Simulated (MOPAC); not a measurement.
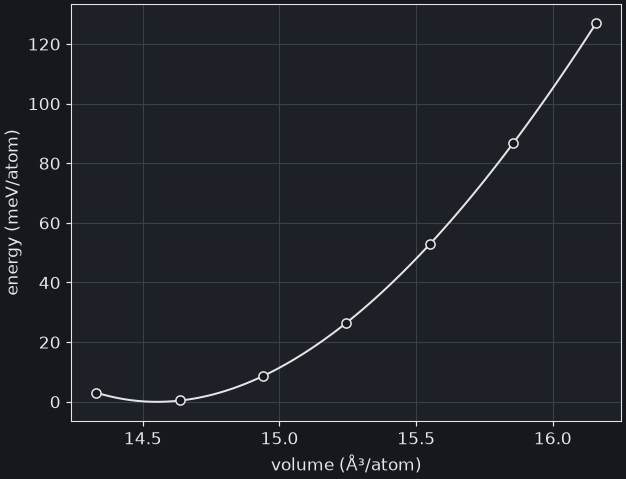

The figure shows the energy against volume for Bi₂O₃, space group P-3m1 (No. 164).

Cell as given: a = 3.854 Å, b = 3.854 Å, c = 5.927 Å, α = 90.00°, β = 90.00°, γ = 120.00°; 5 atoms.

Calculation (MOPAC 23.2.5): tight-binding or semiempirical theory, no spin polarisation; energies at scaled volumes of the given cell, shape and fractions fixed, counted from the fit's minimum, third-order Birch-Murnaghan fit. Level: PM7.

```tsv
setting	value
k mesh	1×1×1
occupations	none
potentials	the method's own minimal valence basis
program settings	supercell 3,3,1, atoms in supercell 45
```

Tabulate the plotted points.

| volume (Å³/atom) | energy (meV/atom) |
| --- | --- |
| 14.33 | 3 |
| 14.64 | 1 |
| 14.94 | 9 |
| 15.25 | 26 |
| 15.55 | 53 |
| 15.85 | 87 |
| 16.16 | 127 |

Caveats: gamma point supercell; settings unsound, not the property of this crystal; spin-orbit coupling left out, heavy elements; shape and atomic fractions are frozen while scaling, which makes layered, chain and framework solids too stiff.

The MOPAC run behind this took 32 s on one thread of Arm Neoverse V2. The host was shared with other jobs.
